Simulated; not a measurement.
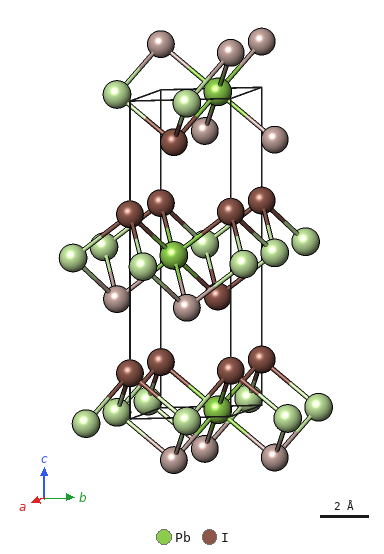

Drawn in the ball-and-stick manner and seen slightly off an axis. The conventional unit cell is outlined; an atom on or near a face, edge or corner is repeated at each equivalent position. Bonded atoms from the next cells complete the picture, in fainter colours.

PbI₂, space group P6_3mc (No. 186), a = 4.324 Å, b = 4.324 Å, c = 13.394 Å, α = 90.00°, β = 90.00°, γ = 120.00°. Origin of the cell: a structure based on an entry of the Crystallography Open Database. The cell was then strained or its atoms displaced on purpose. A calculation with the program used it as input.

This one geometry was computed with an electronic-structure code (DFT, plane waves, PAW) at three levels of theory: PBE, r2SCAN and HSE06.

Question: How does the band gap change with the level of theory?

Answer: PBE: a gap of 1.92 eV, direct; r2SCAN: a gap of 2.33 eV, direct; HSE06: a gap of 2.55 eV, direct.

Question: Collect the results in a table.

Answer:
| level | cutoff (eV) | k-mesh of the run's cell | gap (eV) | pressure (GPa) |
| --- | --- | --- | --- | --- |
| PBE | 420 | 6×6×2 | 1.92 | 5.3 |
| r2SCAN | 500 | 6×6×2 | 2.33 | 4.9 |
| HSE06 | 420 | 6×6×2 | 2.55 | 4.7 |

Gaps are taken on the k-mesh, the band path or extra points of each run.

Wall-clock times with 6 atoms in the input: PBE single point, 4 s; r2SCAN single point, 7 s; HSE06 single point, 3 min. They ran on 4 threads of Intel Xeon Platinum 8488C (Sapphire Rapids). This isn't a like-for-like benchmark. The hosts were shared, and the program was a development build.
